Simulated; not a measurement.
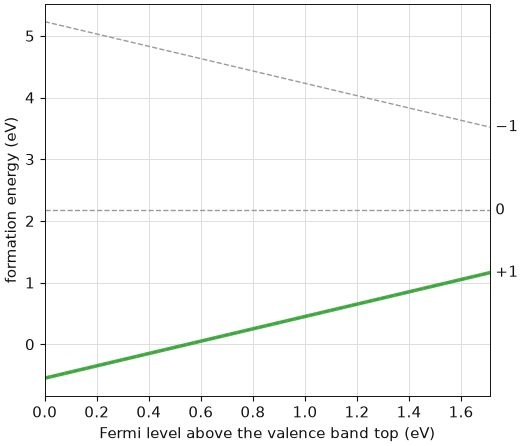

The plot gives the computed formation energy of each charge state against the Fermi level for substitution (removed Ga, added Ge) in GaN. The thick line follows the lowest charge state; the axis spans the host's computed gap.

Cell as given: a = 3.218 Å, b = 3.218 Å, c = 5.243 Å, α = 90.00°, β = 90.00°, γ = 120.00°; 4 atoms.

Computed with an electronic-structure code: charge states of a point defect in a periodic supercell, each relaxed, energies over the elements' standard states with the Fermi level at the host's valence band top, point-charge and potential alignment terms added, no band filling term, levels over that top; plane waves with PAW datasets; energies extrapolated to zero smearing. Level: PBE, allowed.

host atoms in supercell 48; wave cutoff 420 eV; k mesh 2×2×2; occupations Gaussian; smearing width 0.01 eV; k shift (0.5, 0.5, 0.5) (mesh steps); start displacement 0 Å; defect kind substitution; removed element Ga; added element Ge; defect place (0.6667, 0.3333, 0.4991) (fraction of the host cell vector); host gap 1.71 eV; static dielectric xx yy zz (10.49, 10.49, 11.69).

Question: At which Fermi levels does the stable charge change?

Answer: Of the charges run, +1 is the lowest at every Fermi level in the gap, so no transition level between them lies inside it.

Question: Which charge is stable in p-type, intrinsic and n-type conditions?

Answer: Of the charges run, the lowest is +1 at the valence band top, +1 at mid-gap and +1 at the conduction band bottom, 1.71 eV higher.

Question: What is the formation energy at mid-gap?

Answer: With the Fermi level at mid-gap the formation energy is 0.3 eV against the elements' standard states.

Keep in mind: charged cell in a neutralising background; coarse k mesh; fractional moment from partly filled bands; narrow smearing for a metal; small supercell; symmetry that the supercell leaves at the site kept.

Wall times with 48 atoms in the input: PBE single point, 13 s on 4 threads of Arm Neoverse V1; PBE relaxation (3 runs), 47 s to 2.8 min each on 4 threads (processor not recorded). Launch command: `dft run input.yaml --threads 4 --pin off --max-ram 6144MiB --backend cpu --events-out ev --progress --plain --runs-dir out`. The times give a sense of scale, and aren't a controlled comparison. Some machines were shared with other jobs. The program was a development build.
